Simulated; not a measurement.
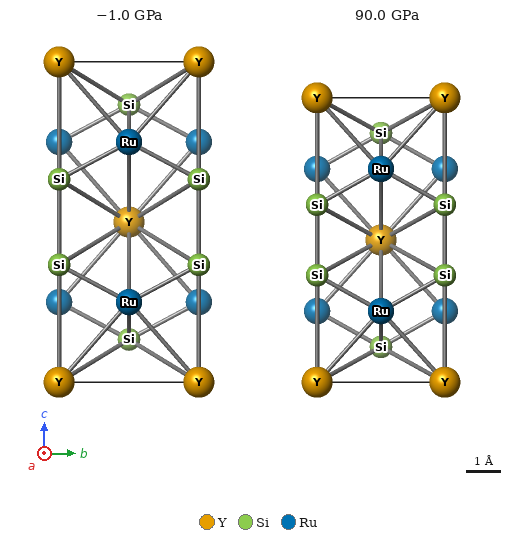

A crystal of YSi2Ru2 (set up in I4/mmm), relaxed (cell and atoms) at several target pressures. The picture shows the first and the last member. Style: ball-and-stick. Shown: the conventional cell (2 times the calculation's cell), along the a axis. Lengths and directions refer to the drawn axes.

Computed with an electronic-structure code: DFT r2SCAN, scalar-relativistic, plane waves, PAW. Set-up: plane-wave cutoff 500 eV; k-point mesh 12 × 12 × 12 at −1.0 to 50.0, 14 × 14 × 14 at 90.0 GPa; occupations gaussian; smearing width 0.1 eV; no spin polarisation; cell and atoms relaxed; force threshold 0.008 eV/Å.

| pressure (GPa) | volume (Å³/atom) | a (Å) | c (Å) |
| --- | --- | --- | --- |
| −1.0 | 16.656 | 4.173 | 9.563 |
| 0.0 | 16.550 | 4.166 | 9.536 |
| 1.0 | ? | ? | ? |
| 4.0 | 16.160 | 4.138 | 9.439 |
| 12.0 | 15.515 | 4.088 | 9.282 |
| 25.0 | 14.700 | 4.022 | 9.086 |
| 50.0 | 13.569 | 3.926 | 8.805 |
| 90.0 | 12.351 | 3.814 | 8.490 |

Q: Fill in the missing row.

A: Murnaghan's form V = V₀(1 + B′P/B₀)^(−1/B′), with V₀ = 16.550 Å³ from the row at zero pressure, fits the other rows with B₀ = 166 GPa and B′ = 3.89 (largest miss 0.014 Å³). At 1.0 GPa it gives 16.550 × (1 + 3.89 × 1.0/166)^(−1/3.89) = 16.452 Å³ per atom. The calculation gives 16.447 Å³/atom (a = 4.158 Å, c = 9.511 Å). The estimate is 0.005 Å³/atom too high. From the first member to the last: Si–Si 2.552 → 2.108 Å, Ru–Y 3.173 → 2.853 Å, Si–Y 3.215 → 2.896 Å.

The whole series:

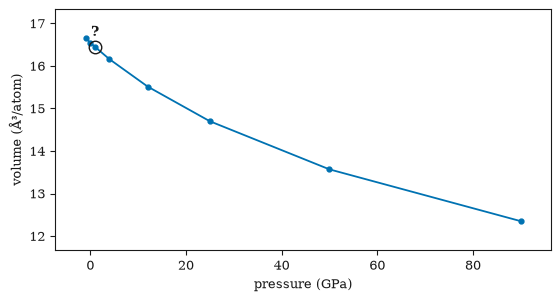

Each member starts from this one structure; whether another phase lies lower wasn't checked.

Time and hardware: 8 of the runs behind this (inputs of 5 atoms) took 3.8 to 5.9 min of wall time each (median 4.3 min), on one thread of Arm Neoverse V1. Of these: r2SCAN cell relaxation, 3.8 min. Launch command: `dft run input.yaml --threads 1 --pin off --max-ram 2560MiB --backend cpu --events-out ev --progress --plain --runs-dir out`. The hosts were shared, so the times are rough. The program was a development build.
